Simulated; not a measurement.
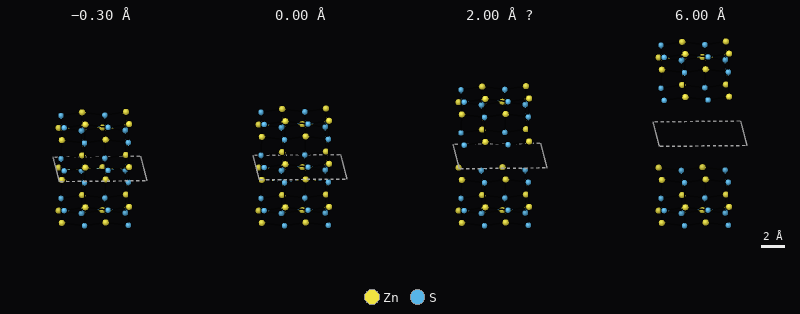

A scan of solid ZnS (F-43m): the crystal is pulled apart rigidly along the normal of the (0 −1 1) plane of the conventional cell, at a cut between a plane of S/Zn below and one of S/Zn above, 1.92 Å apart. One cut stands in each cell, which starts 11.5 Å high; nothing is relaxed, and the dashed outline marks the cut. A ball-and-stick model of the layers on both sides of the cut, seen from the side, nearly along the cut plane.

Computed with DFT PBE, scalar-relativistic, plane waves, PAW. (plane-wave cutoff 420 eV; k-point mesh 5 × 7 × 3; occupations gaussian; smearing width 0.05 eV; no spin polarisation). Energies (free energies at the smearing named) are counted from the relaxed crystal.

```
opening (Å)  ΔE per area (J/m²)
      −0.30               0.371
      −0.15               0.078
       0.00               0.000
       0.25               0.136
       0.50               0.410
       0.75               0.695
       1.00               0.940
       1.50               1.264
       2.00                   ?
       3.00               1.527
       4.50               1.556
       6.00               1.560
```

Fill in the missing row.

Answer. A straight line between the two neighbours gives 1.352 J/m². A cubic through the four nearest rows (1.00, 1.50, 3.00, 4.50) gives, with Lagrange weights, (−0.3571)(0.940) + (1.1111)(1.264) + (0.2778)(1.527) + (−0.0317)(1.556) = 1.444 J/m². The calculation gives 1.422 J/m², so the cubic is 0.022 J/m² too high and the straight line 0.070 J/m² too low, as the curve bends downwards here.

The whole profile:

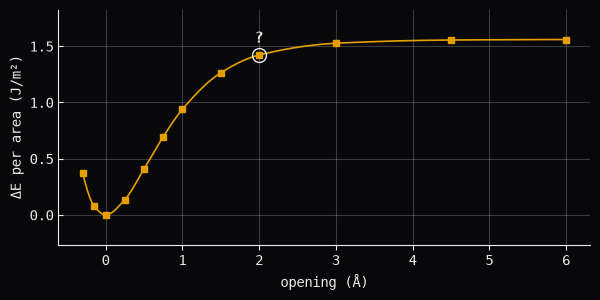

Time and hardware: 12 of the runs behind this (PBE single point; inputs of 12 atoms) took 16 to 35 s of wall time each (median 19 s), on 2 threads of Arm Neoverse V2. Launch command: `dft run input.yaml --threads 2 --pin off --max-ram 5120MiB --backend cpu --events-out ev --progress --plain --runs-dir out`. The hosts were shared, so the times are rough. The program was a development build.
